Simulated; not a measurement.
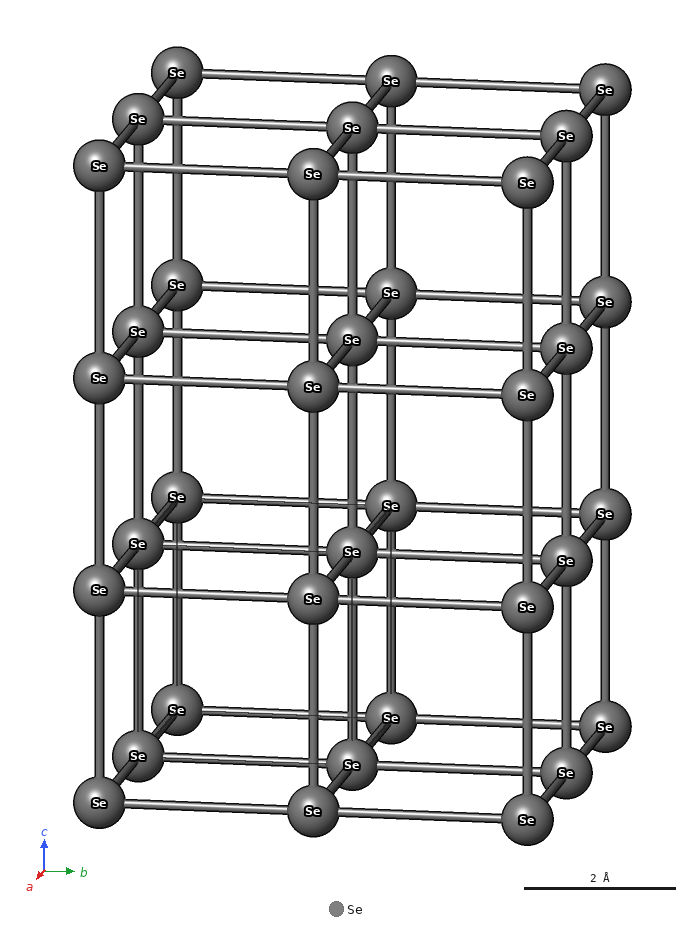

Ball-and-stick drawing of the structure, looking slightly off an axis. The structure is repeated 2×2×3 times; solid lines mark one conventional unit cell. Cell: a = 2.895 Å, b = 2.895 Å, c = 2.895 Å, α = 90.00°, β = 90.00°, γ = 90.00°.

What does the picture show?

- The element is selenium.
- The symmetry is that of Pm-3m (No. 221), on a primitive cubic lattice.
- It adopts the structure known as simple cubic (α-Po type).
- The cell holds one atom.
- Each Se has six Se in an octahedral arrangement at about 2.9 Å.
- The bonds build a three-dimensional framework.

The initial geometry was a structure listed in the Materials Project. The cell was then strained or its atoms displaced on purpose. It went into a calculation with the program.

At this level of theory the cell isn't at rest (stretched, at -8 GPa), so its distances can differ from those at equilibrium, the more so the softer the solid.

The LDA single point behind this took 2.3 s on one thread (processor not recorded). The program was a development build.
